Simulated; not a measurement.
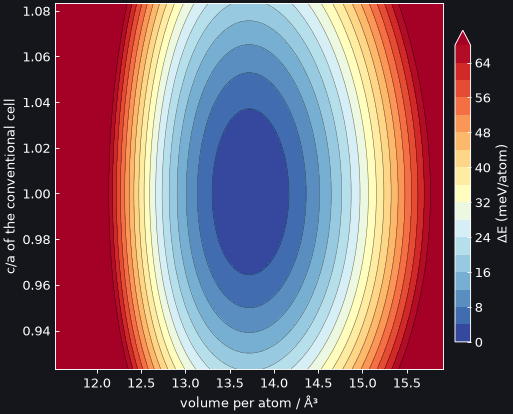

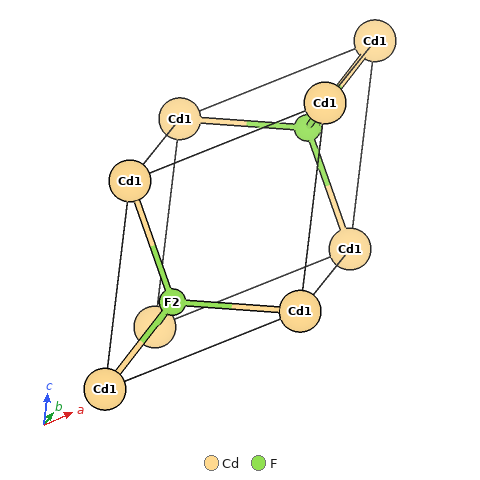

Energy landscape of CdF₂ (Fm-3m, No. 225; 3 atoms in the cell). The energy is mapped over volume and the cell's shape. First axis: volume per atom. Second axis: c/a of the conventional cell. Nothing is relaxed (symmetry fixes all fractional coordinates). Grid: 7 × 7 points. Points are written as (first, second). Energies are in meV/atom, from the lowest grid point. These are results of an electronic-structure code, DFT PBE, scalar-relativistic, plane waves, PAW, not measurements. Settings: cutoff 520 eV, k-mesh 8×8×8, gaussian smearing 0.05 eV, no spin polarisation.

In the figure: filled contours, one colour for all values above the top of the scale. Between grid points the surface is interpolated. The second picture is the structure at the lowest point

Q: What does the map say about the system?

A: The lowest grid point is at (13.72 Å³, 1.000). No other kind of well shows on this grid. The highest grid point, (11.52 Å³, 0.923), lies 163 meV/atom above the lowest. Round the minimum the two coordinates are nearly uncoupled. The gap on the k-mesh is 2.9 eV at the lowest point and runs from 2.2 to 3.6 eV over the map.

The input of one point:

```yaml
crystal:
  lattice:
    - [0.0, 2.7402705265, 2.7402705265]
    - [2.7402705265, 0.0, 2.7402705265]
    - [2.7402705265, 2.7402705265, 0.0]
  atoms:
    - { symbol: Cd, position: [0.0, 0.0, 0.0] }
    - { symbol: F, position: [0.25, 0.25, 0.25] }
    - { symbol: F, position: [0.75, 0.75, 0.75] }
basis:
  ecutwfc: 520.0
kpoints:
  mp_grid: { grid: [8, 8, 8] }
hamiltonian:
  xc: pbe
  pseudopotentials: { kind: paw }
scf:
  occupations: { method: gaussian, width: 0.05 }
output:
  forces: true
  stress: true
  eigenvalues: true
  write_density: true
  write_potential: true
  elf: true
  volumetric_format: npy
```

Each point was launched as `dft run input.yaml --threads 1 --pin off --max-ram 2048MiB --backend cpu --events-out ev --progress --plain --runs-dir out`. Time for the 49 points that were run: 4.5 min on 1 thread of Arm Neoverse N1, on a shared host.
